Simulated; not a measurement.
This input was run:

```yaml
crystal:
  lattice:
    - [0.0, 2.454822, 2.454822]
    - [2.454822, 0.0, 2.454822]
    - [2.454822, 2.454822, 0.0]
  atoms:
    - { symbol: Hf, position: [0.0, 0.0, 0.0] }
    - { symbol: "N", position: [0.25, 0.25, 0.25] }
hamiltonian:
  xc: pbesol
  pseudopotentials: { kind: paw }
kpoints:
  mp_grid: { grid: [5, 5, 5] }
  band_path:
    path:
      - [[0.0, 0.0, 0.0], [0.5, 0.0, 0.5], [0.5, 0.25, 0.75], [0.375, 0.375, 0.75], [0.0, 0.0, 0.0], [0.5, 0.5, 0.5], [0.625, 0.25, 0.625], [0.5, 0.25, 0.75], [0.5, 0.5, 0.5], [0.375, 0.375, 0.75]]
      - [[0.625, 0.25, 0.625], [0.5, 0.0, 0.5]]
    npoints: 14
scf:
  occupations: { method: fermi_dirac, width: 0.05 }
  n_extra_bands: 6
output:
  forces: true
  stress: true
  eigenvalues: true
  fatbands: false
```

System: zincblende HfN, space group F-43m (No. 216), 2 atoms in the primitive cell.

Method: PBEsol, built-in PAW, no spin polarisation, no spin-orbit coupling, 5×5×5 k mesh, 420 eV cutoff, Fermi-Dirac smearing of 0.05 eV.

Predict the main features of the band structure. The path is Γ–X–W–K–Γ–L–U–W–L–K|U–X.

A metal: 1 band crosses the Fermi level along this path. Bands cross the Fermi level on Γ–X, K–Γ, Γ–L, L–U, W–L and L–K, and not on X–W, W–K, U–W and U–X. At U the nearest levels lie 1.26 eV below and 2.06 eV above the Fermi level.

The k mesh is coarse (spacing up to 0.44 Å⁻¹), so the values aren't converged. Spin-orbit coupling is left out, which matters for Hf. The PAW data sets were made with another functional. The cell is at −5 GPa in this functional. The usual form of HfN is rocksalt.

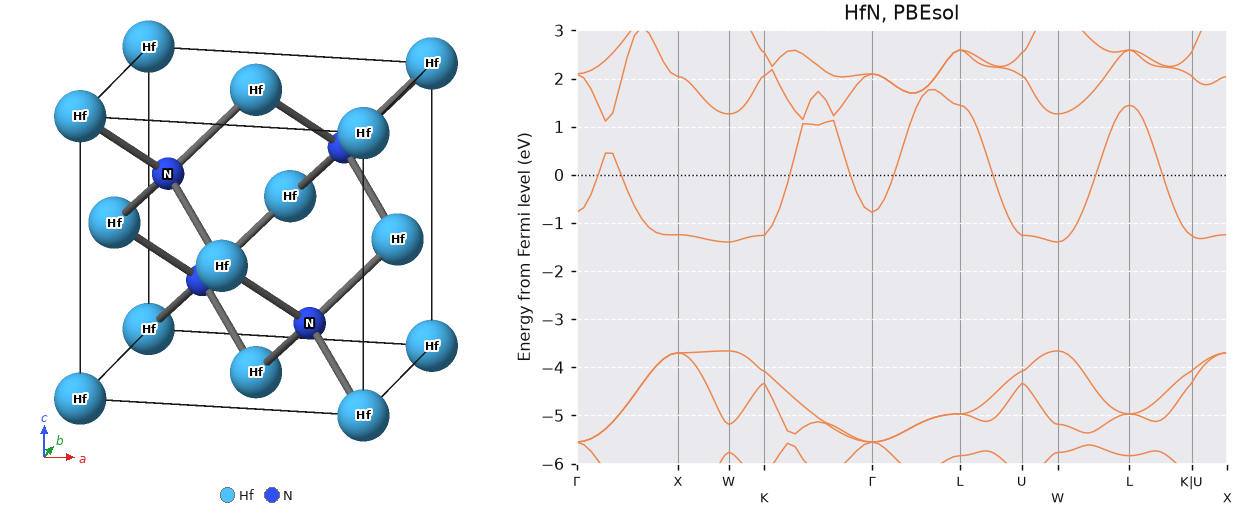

Band structure, beside the structure. Energies are counted from the Fermi level.

The PBEsol band structure behind this (2 atoms in its input) took 1.2 s (wall time) on 2 threads of Intel Xeon 6975P-C (Granite Rapids), with a peak memory of 0.36 GiB. The command was `dft run input.yaml --threads 2 --pin off --max-ram 5632MiB --backend cpu --events-out ev --progress --plain --runs-dir out`. The host was shared, and the program was a development build.
